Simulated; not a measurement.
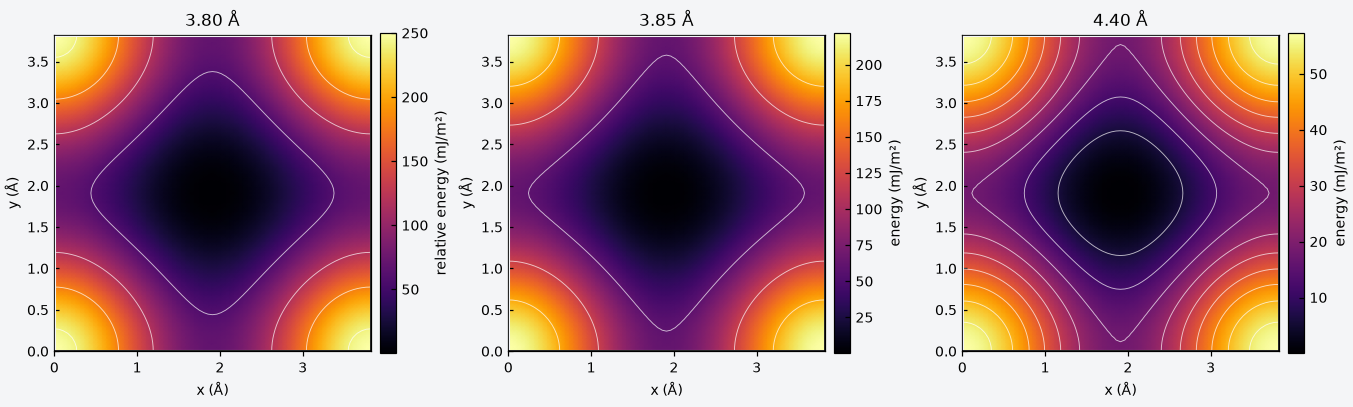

Three maps of one series, each from its own lowest grid point and on its own colour scale; the layer distance changes from map to map. A bilayer of two SnO sheets (8 atoms in the cell). The upper layer of a bilayer is slid over the lower one; relaxed at each slide: nothing; the origin of the map has Sn5 above Sn4. Places are given modulo a cell vector. The map is drawn in real space over the plane of the slide. Grid: 8 × 8 points. All energies are given in mJ/m² relative to the lowest grid point. At a held distance the lowest stacking need not be the one that binds best once the distance relaxes. Method: DFT PBE+D3(BJ), scalar-relativistic, plane waves, PAW. Settings: cutoff 420 eV, k-mesh 7×7×1, gaussian smearing 0.05 eV, no spin polarisation.

Drawn: a smooth colour map with a few white contour lines, the outline of one cell of the plane. Between grid points the surface is interpolated.

The span runs from the lowest to the highest grid point; passes are read from the interpolated surfaces.

| layer distance | lowest grid point | span (mJ/m²) | easiest pass (mJ/m²) |
| --- | --- | --- | --- |
| 3.80 Å | Sn above Sn of a deeper plane, the O behind them above O | 250 | 70 |
| 3.85 Å | Sn above Sn of a deeper plane, the O behind them above O | 222 | 63 |
| 4.40 Å | Sn above Sn of a deeper plane, the O behind them above O | 57 | 18 |

One more map of the series was computed, for the layer distance 4.00 Å. What do you expect for it?

A straight line of ln(span) against the layer distance through the 3 maps has the slope −2.5 per Å (a decay length of 0.41 Å) and gives 153 mJ/m² at 4.00 Å. The computed span is 155 mJ/m², above the fit by 1 %. The lowest grid point is Sn above Sn of a deeper plane, the O behind them above O, as for 3.80 Å, 3.85 Å and 4.40 Å. The easiest pass out of the lowest well is about 45 mJ/m².

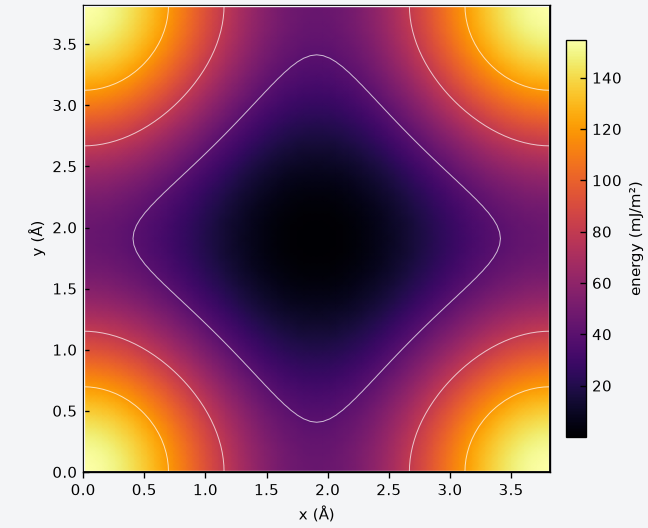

The map for 4.00 Å.

PAW datasets: the set soft_1.

Run times: 4 timed runs behind this (inputs of 8 atoms) took 75 s to 5 min of wall time each, on 2 threads of various AMD EPYC, Arm Neoverse and Intel Xeon processors. Launch command: `dft run input.yaml --threads 2 --pin off --max-ram 6144MiB --backend cpu --events-out ev --progress --plain --runs-dir out`. The hosts were shared with other jobs. The program was a development build.
